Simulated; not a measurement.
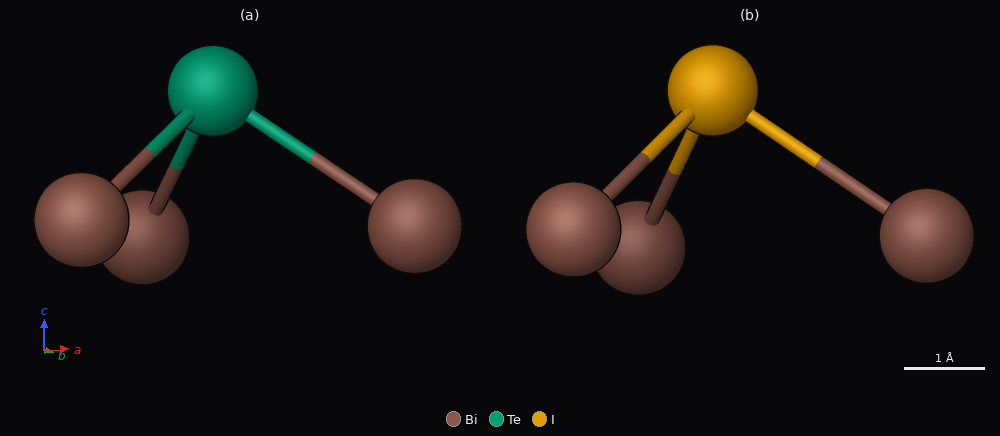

Left: perfect Bi₂Te₃. Right: the same region with one point defect, after relaxing the atoms in a supercell of 35 sites. A ball-and-stick model of the atoms within 3.3 Å of one point, seen from a free direction.

Level of theory: DFT PBE, scalar-relativistic, plane waves, PAW. Settings: plane-wave cutoff 420 eV; k-point mesh 2 × 2 × 2; occupations gaussian; smearing width 0.01 eV; collinear spin. The cell is small and the k-mesh coarse, so the numbers are rough. The axes drawn are those of the host's conventional cell.

Which defect is it?

A tellurium atom is replaced by iodine.

The charge state of the cell is 0.

What does the relaxation do around it?

In the host the Te atom has 3 Bi at 3.09 Å; the I atom ends with 3 Bi at 3.29 Å. Of the host's atoms, a bismuth atom moves furthest from its site, by 0.20 Å. Relaxing the atoms from the host's sites lowers the energy by 0.34 eV. At a tolerance of 0.02 Å the relaxed supercell has space group R3.

Limits of the set-up: layers or molecules are held without a dispersion correction, so any spacing between them is unreliable.

Wall-clock times with 35 atoms in the input, where recorded: PBE single point, 20 s on 4 threads of Intel Xeon 6975P-C (Granite Rapids); PBE relaxation, 9.5 min on 4 threads of Intel Xeon at 2.7 GHz. This isn't a like-for-like benchmark. The machines were shared with other jobs. The program was a development build.
